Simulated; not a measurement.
# Run report: ZrO2, single-point calculation

System: ZrO2 (P1, 6 atoms in the cell).
Method: DFT LDA, scalar-relativistic, plane waves, PAW, PAW set soft_1, no spin polarisation.

The structure derives from an entry of the Crystallography Open Database. Figures and captions count atoms from 1; the log counts them from 0 in places.

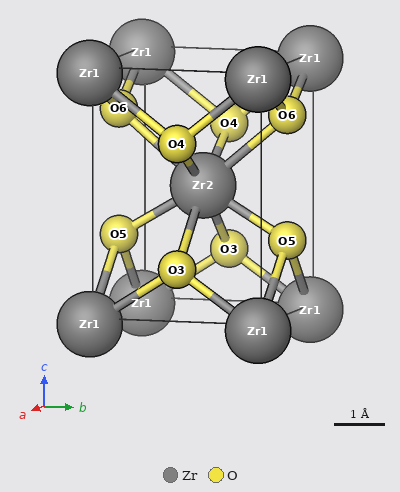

Fig. 1: The structure (ball-and-stick view of the cell of the calculation, seen slightly off an axis; atoms are numbered from 1 in the order of the input). An atom can appear more than once, as a periodic image.

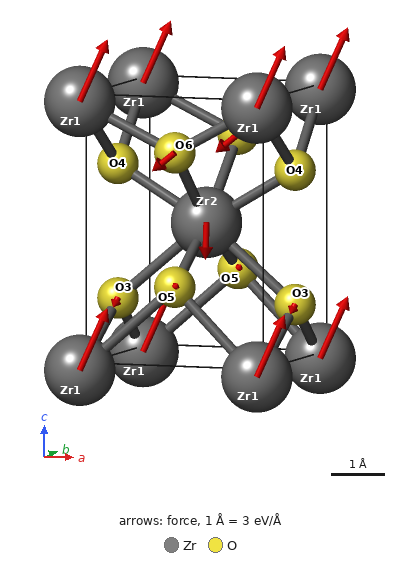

Fig. 2: Forces on the atoms as red arrows (ball-and-stick view of the cell of the calculation, seen slightly off an axis; atoms are numbered from 1 in the order of the input); the smallest are left out. The largest act on Zr1 (3.88 eV/Å); Zr2 (2.15 eV/Å); O6 (1.76 eV/Å). The geometry is not a stationary point of this energy.

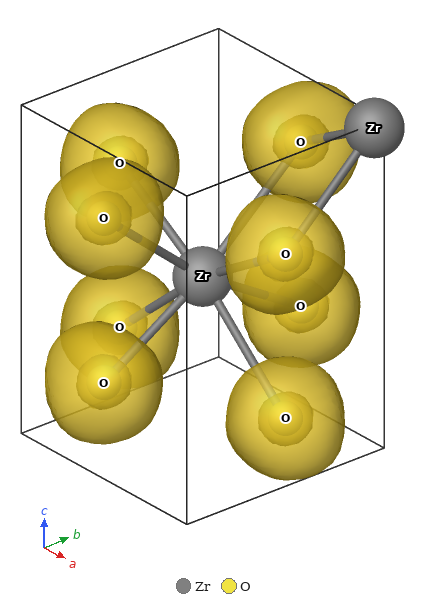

Fig. 3: Isosurface of the electron localisation function at 0.7 (yellow), seen at an oblique angle. Only the valence region is drawn (cores and ρ < 0.01 e/Å³ removed). Sticks mark near contacts. The outline is the cell set on symmetry axes. Along the contacts the grid gives the following. Zr–O (1.92 Å): the ELF peaks at about 0.80 in the valence shell of O, 0.6 Å from its nucleus, and drops to about 0.30 between the two atoms. Zr–O (2.06 Å): the ELF peaks at about 0.85 in the valence shell of O, 0.6 Å from its nucleus, and drops to about 0.25 between the two atoms. The fields are those of the smooth PAW valence density.

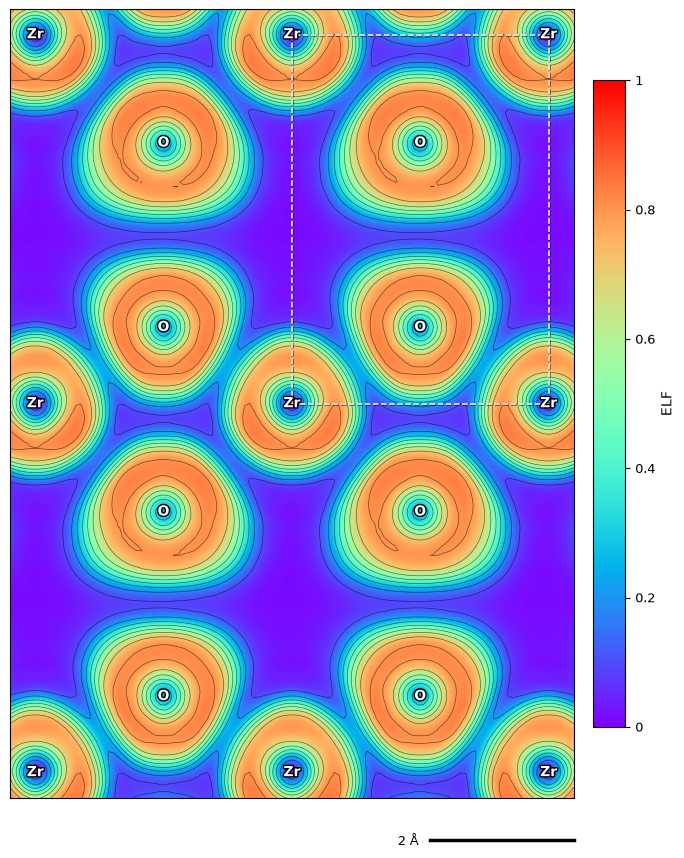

Fig. 4: Electron localisation function on the (010) plane of the conventional cell. Atoms in the plane: Zr and O. Zr–O (2.07 Å): the ELF peaks at about 0.85 in the valence shell of O, 0.6 Å from its nucleus, and drops to about 0.25 between the two atoms. The strong features right at Zr lie inside the PAW spheres (semicore, d or f shells) and say nothing about bonding.

The input that produced these results follows, with the program's output.

The input
```yaml
crystal:
  lattice:
    - [3.5575268752, 0.0, 0.0]
    - [0.0, 3.5575268752, 0.0]
    - [0.0, 0.0, 5.113241017]
  atoms:
    - { symbol: Zr, position: [-0.027031847, -0.027031847, -0.0265976119] }
    - { symbol: Zr, position: [0.5, 0.5, 0.5] }
    - { symbol: O, position: [0.0, 0.5, 0.2065596945] }
    - { symbol: O, position: [0.0, 0.5, 0.7065596945] }
    - { symbol: O, position: [0.5, 0.0, 0.2934403055] }
    - { symbol: O, position: [0.5, 0.0, 0.7934403055] }
basis:
  ecutwfc: 420
kpoints:
  mp_grid: { grid: [6, 6, 6] }
hamiltonian:
  xc: lda
  pseudopotentials: { kind: paw, paw: { folder: soft_1 } }
scf:
  occupations: { method: gaussian, width: 0.05 }
output:
  forces: true
  stress: true
  eigenvalues: true
  write_density: true
  write_potential: true
  elf: true
  volumetric_format: npy
```

Launched with:
```bash
dft run input.yaml --threads 2 --pin off --max-ram 4096MiB --backend cpu --events-out ev --progress --plain --runs-dir out
```

The program's output
```
Warning: [file] the record states the generating functional pbe (its physics header spells it `PBE`), which answers neither for hamiltonian.xc's functional nor for the lda family's — results may be inconsistent (PPs are generated against a specific XC)
Warning: [file] the record states the generating functional pbe (its physics header spells it `PBE`), which answers neither for hamiltonian.xc's functional nor for the lda family's — results may be inconsistent (PPs are generated against a specific XC)
Engine: dft, aarch64-unknown-linux-gnu
Pseudopotentials: kind: paw
Pseudopotential: Zr, paw, valence charge 12, recommended cutoff 420 eV (normal), [file]
Pseudopotential: O, paw, valence charge 6, recommended cutoff 420 eV (normal), [file]
Functional definition: SPW92
  exchange = slater_x
  correlation = pw_c
Crystal: 6 atoms, lattice volume = 64.713 Å³
Basis set: ecut = 420 eV, 1253 PW (Γ)
Bands: 30, of which v1, the nominal top of the filled ones, is band 24 counted from 1 (23 counted from 0)
Symmetry: 1 space group operations
Space group: P1 (ITA 1), of the structure as read, at distance tolerance 4.0e-5 Å
k-points: 112 of 216 (time reversal used)
Non-local potential: Zr, projectors of the file, l = 0: 3, l = 1: 2, l = 2: 2, l = 3: 1
Non-local potential: O, projectors of the file, l = 0: 2, l = 1: 2, l = 2: 1
PAW form: soft (Blöchl's): semilocal exchange-correlation on the pseudo side does not see the compensation charge
PAW frozen core: Zr, regenerated for the run's functional, and the local potential with it (the file was generated under x = pbe(κ = 0.804, μ = 0.2195149727645171), c = pbe(β = 0.06672455060314922))
PAW frozen core: O, regenerated for the run's functional, and the local potential with it (the file was generated under x = pbe(κ = 0.804, μ = 0.2195149727645171), c = pbe(β = 0.06672455060314922))
PAW one-centre angular grid: Zr, 590 points (default); XC on 64 Gauss nodes
PAW one-centre angular grid: O, 110 points (default); XC on 64 Gauss nodes
Initial density: superposition of atomic densities (chi_scale 0.1, normalization cell, long waves kept (reshape's long-wave potential 0.01 eV rms))
Initial wavefunctions: pseudopotential atomic-orbital guess
Functional: x = slater, c = lda
SCF iter   1: F=—  HF=-10387.318484 eV  |F-HF|=—  |Δ(HF+E_count)|=         —  Δρ=5.78e-2  dr2=1.88e0  ethr=3.10e-3  ⟨swp⟩=5.8  Hψ=14162  notcnv=0
preconditioner: auto → Resta (q_TF=auto, 2.596 Å⁻¹)  ε∞=4.2  [insulator: Δε(μ)=3.567 eV  Ē_g=17.013 eV  σ=0.050 eV  W_gap=1.00  n_scr=20 (ndim 8)  ℏωp=30.6 eV  f_vac=0.000  D(μ)=0.00/eV (n_scr^D=0)  ε∞_Penn≈4.2]
SCF iter   2: F=—  HF=-10387.045713 eV  |F-HF|=—  |Δ(HF+E_count)|=   2.73e-1  Δρ=3.26e-2  dr2=5.29e-1  ethr=3.10e-3  ⟨swp⟩=3.0  Hψ=6382  notcnv=0  defer=221
SCF iter   3: F=—  HF=-10386.952357 eV  |F-HF|=—  |Δ(HF+E_count)|=   9.34e-2  Δρ=1.40e-2  dr2=1.39e-1  ethr=1.10e-3  ⟨swp⟩=2.0  Hψ=4934  notcnv=0  defer=221
SCF iter   4: F=—  HF=-10386.921904 eV  |F-HF|=—  |Δ(HF+E_count)|=   3.05e-2  Δρ=3.23e-3  dr2=5.61e-3  ethr=2.89e-4  ⟨swp⟩=2.0  Hψ=5397  notcnv=0  defer=221
SCF iter   5: F=—  HF=-10386.922547 eV  |F-HF|=—  |Δ(HF+E_count)|=   6.43e-4  Δρ=8.89e-4  dr2=4.33e-4  ethr=1.17e-5  ⟨swp⟩=2.0  Hψ=5879  notcnv=0  defer=221
SCF iter   6: F=—  HF=-10386.922563 eV  |F-HF|=—  |Δ(HF+E_count)|=   1.58e-5  Δρ=6.52e-4  dr2=2.24e-4  ethr=9.02e-7  ⟨swp⟩=2.0  Hψ=4791  notcnv=0  defer=221
SCF iter   7: F=—  HF=-10386.922535 eV  |F-HF|=—  |Δ(HF+E_count)|=   2.76e-5  Δρ=2.59e-4  dr2=3.45e-5  ethr=4.67e-7  ⟨swp⟩=2.0  Hψ=3971  notcnv=0  defer=221
SCF iter   8: F=—  HF=-10386.922531 eV  |F-HF|=—  |Δ(HF+E_count)|=   3.80e-6  Δρ=8.46e-5  dr2=3.66e-6  ethr=7.18e-8  ⟨swp⟩=2.0  Hψ=4569  notcnv=0  defer=221
SCF iter   9: F=-10386.922531 eV  HF=-10386.922531 eV  |F-HF|=5.41e-9  |Δ(HF+E_count)|=   5.57e-7  Δρ=8.64e-6  dr2=4.23e-8  ethr=2.08e-10  ⟨swp⟩=12.3  Hψ=25192  notcnv=0
SCF 1 converged in 9 iterations: F = -10386.922531 eV  dr2 = 4.23e-8
  greatest PAW one-centre occupation: 0.994 electrons in one spin orbital (limit 2), on the Zr atom at site 0 (counted from 0), in its partial waves of l = 0
SCF converged after 9 iterations
Free energy (F): -10386.922531 eV
Harris-Foulkes:  -10386.922531 eV  (|F-HF|=5.41e-9)
Internal energy: -10386.922531 eV  (E = F + TS)
E sigma→0 (E₀):  -10386.922531 eV
Fermi energy:    13.703586 eV
--- Per-component energies (eV) ---
  E_band       = -126.425993
  E_kinetic    = 1313.357391
  E_local      = -2238.006243  (includes V_loc(G=0)·N_el)
  E_nonlocal   = 370.137193
  E_hartree    = 766.908573
  E_xc         = -594.108176
  E_vxc        = -734.016916  (∫ρ·V_xc dr)
  E_paw        = -6324.225527  (= ΣΔE_a)
  E_vpaw       = -371.718610  (= ΣTr[D̂ρ^β])
  E_aug_tail   = 0.003166  (compensation charges beyond the density's cutoff)
  E_ewald      = -3682.117394
  E_core_change = 1.128486  (= ΣΔE_core)
  E_smearing   = -0.000000  (= −TS)
  E_closure    = -0.000000  (closes the sum)
  Σ components = -10386.922531   (vs F -10386.922531, Δ=0.00e0)
--- Forces (eV/Å), atoms counted from 1 ---
  atom   1  Zr     1.45888785     0.60882151     3.54253868
  atom   2  Zr    -0.04631277    -0.06316567    -2.14771033
  atom   3  O     -0.16381903    -0.35544564    -0.51605066
  atom   4  O     -0.09104765    -0.07824103    -0.00652428
  atom   5  O      0.21016620    -0.08053422     0.23119982
  atom   6  O     -1.36788700    -0.03143836    -1.10342724
  max |Σ_I F_I| component: 2.60e-5 eV/Å
--- Stress (GPa, compression-positive) ---
        8.842789      -0.117979       3.922987
       -0.117978      -2.546408      -0.836246
        3.922987      -0.836246       1.438975
  P = ⅓ Tr σ = 2.5785 GPa (25.785 kbar)
--- Band table (eV; the first three rows and the last of 112) ---
  k-point 0: bands = ["-35.6166", "-35.5252", "-14.4163", "-13.8355", "-13.7266", "-13.6295", "-13.5475", "-13.5079", "-6.0958", "-4.9682", "-3.7944", "-3.3185", "6.0340", "6.4552", "6.5789", "6.6455", "8.8711", "9.1009", "9.7338", "10.2267", "10.9003", "11.0446", "11.4338", "11.8255", "15.4646", "15.9486", "16.4999", "16.8783", "18.3518", "18.4981"]
  k-point 1: bands = ["-35.6130", "-35.5289", "-14.3732", "-13.8301", "-13.7180", "-13.6492", "-13.5886", "-13.5219", "-5.9672", "-4.9331", "-3.9407", "-3.3809", "6.2669", "6.5778", "6.6740", "6.8385", "8.5771", "8.6788", "10.1026", "10.3542", "10.5244", "10.9913", "11.1394", "11.8523", "15.5331", "16.0570", "16.6007", "16.7766", "18.6095", "18.9272"]
  k-point 2: bands = ["-35.6048", "-35.5372", "-14.2572", "-13.8502", "-13.7334", "-13.6807", "-13.6436", "-13.5504", "-5.6367", "-4.8615", "-4.2956", "-3.5155", "6.7533", "6.8412", "7.0021", "7.4778", "8.0783", "8.1353", "9.4247", "9.9982", "10.5183", "10.6904", "11.3126", "11.9123", "15.7152", "16.3233", "16.5179", "16.7693", "19.2664", "19.7172"]
  k-point 111: bands = ["-35.5548", "-35.5041", "-14.4331", "-14.2626", "-14.0949", "-13.9778", "-13.7671", "-13.7146", "-4.4906", "-4.3324", "-3.7090", "-3.6953", "6.4837", "6.7897", "7.5378", "7.7133", "9.1228", "9.2262", "9.5542", "9.7946", "9.8812", "9.9430", "11.5424", "11.9108", "16.2975", "16.6701", "17.1031", "17.4021", "17.9748", "18.2464"]
```

Summary

- outcome: converged
- space group (tolerance 0.01 Å): P1 (1)
- electrons treated: 48
- free energy: −10386.9225 eV
- Fermi energy: 13.704 eV
- gap on the k-point mesh: 3.52 eV
- pressure: 2.58 GPa
- largest force (length of the vector): 3.879 eV/Å
- hardware: 2 threads of Arm Neoverse N1, 98 GiB of memory available, shared host
- wall time: 24 s (CPU time 47 s)
- peak memory: 0.41 GiB

Remarks

Warnings of the run: the PAW datasets were made with another functional.
